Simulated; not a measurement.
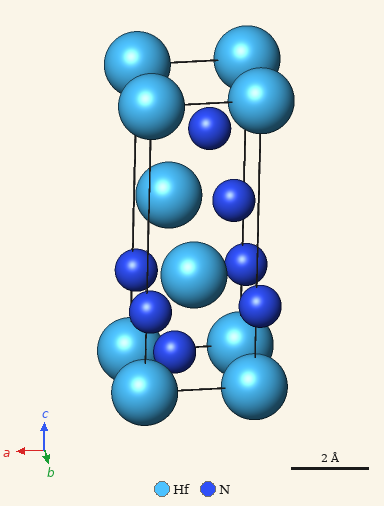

View from a general direction, drawn as a spheres-only model. The lines enclose the unit cell; boundary atoms appear with their images. Some atoms of the next cells are drawn as well.

Hf3N4, a = 3.30 Å, b = 3.39 Å, c = 8.61 Å, α = 79.03°, β = 79.09°, γ = 67.26°.

Results below were computed with DFT PBEsol, scalar-relativistic, plane waves, PAW; the settings were plane-wave cutoff 420 eV, k-points about 0.19 Å⁻¹ apart, Gaussian smearing of 0.05 eV, no spin polarisation.

> Classify it as metallic or gapped, with the value.

A semiconductor at this level, with a gap of 0.88 eV on the k-mesh (the true edges may lie between mesh points, so the gap can be somewhat smaller).

> Would the cell expand or shrink if it could?

The computed pressure is -2.4 GPa (stretched: it would shrink). The stress isn't hydrostatic: its largest component is 18.0 GPa in size.

Source of the structure: a structure listed in the Materials Project. The cell was then strained or its atoms displaced on purpose. An electronic-structure calculation with the program was run on it.

At this level of theory the run's own cell isn't at rest (forces up to 7.8 eV/Å), so its distances can differ from those at equilibrium, the more so the softer the solid.

The PBEsol single point behind this (7 atoms in its input) took 1.9 min of wall time on 2 threads of Intel Xeon 6975P-C (Granite Rapids), with a peak memory of 2.9 GiB. The command was `dft run input.yaml --threads 2 --pin off --max-ram 5120MiB --backend cpu --events-out ev --progress --plain --runs-dir out`. The host was shared, so the time is rough. The program was a development build.
